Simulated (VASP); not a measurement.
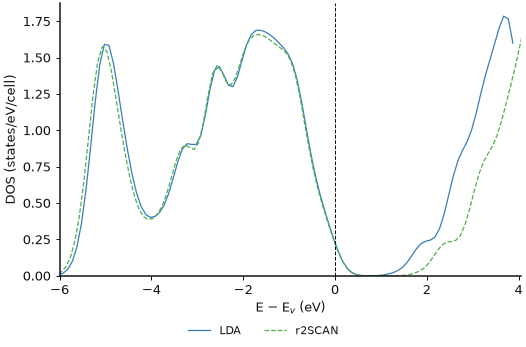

Total densities of states of zincblende AlP, space group F-43m (No. 216), 2 atoms in the primitive cell (cubic a = 5.471 Å), by two methods on the same cell. The DOS curves are built from the levels of the k mesh with Gaussians 0.55 eV wide, which also blur the band edges; ripples of that width can come from the mesh. Each is counted from its own valence-band top.

> What changes from one method to the other?

LDA gives a gap of 1.45 eV and r2SCAN gives a gap of 1.92 eV.

Settings. LDA: VASP PAW LDA potentials, release 64 (Al, P), no spin polarisation, no spin-orbit coupling, 8×8×8 k mesh, 520 eV cutoff, Gaussian smearing of 0.03 eV (VASP 6.6.1). r2SCAN: VASP PAW PBE potentials, release 64 (Al, P), no spin polarisation, no spin-orbit coupling, 8×8×8 k mesh, 520 eV cutoff, Gaussian smearing of 0.03 eV (VASP).

Gaps are the smallest over all k points computed. LDA, GGA and most meta-GGA functionals understate gaps. The cell was derived from a database entry in an earlier step, so it needn't be the measured one. r2SCAN: the PAW data sets were made with another functional.

Wall times with 2 atoms in the input: LDA band structure, 29 s on one MPI rank of Intel Xeon Platinum 8488C (Sapphire Rapids); r2SCAN band structure, 1.9 min on one MPI rank of Intel Xeon 6975P-C (Granite Rapids). Launch command: `mpirun -np 1 vasp_std > vasp.out`. The times give a sense of scale, and aren't a controlled comparison. The hosts were shared, so the times are rough.
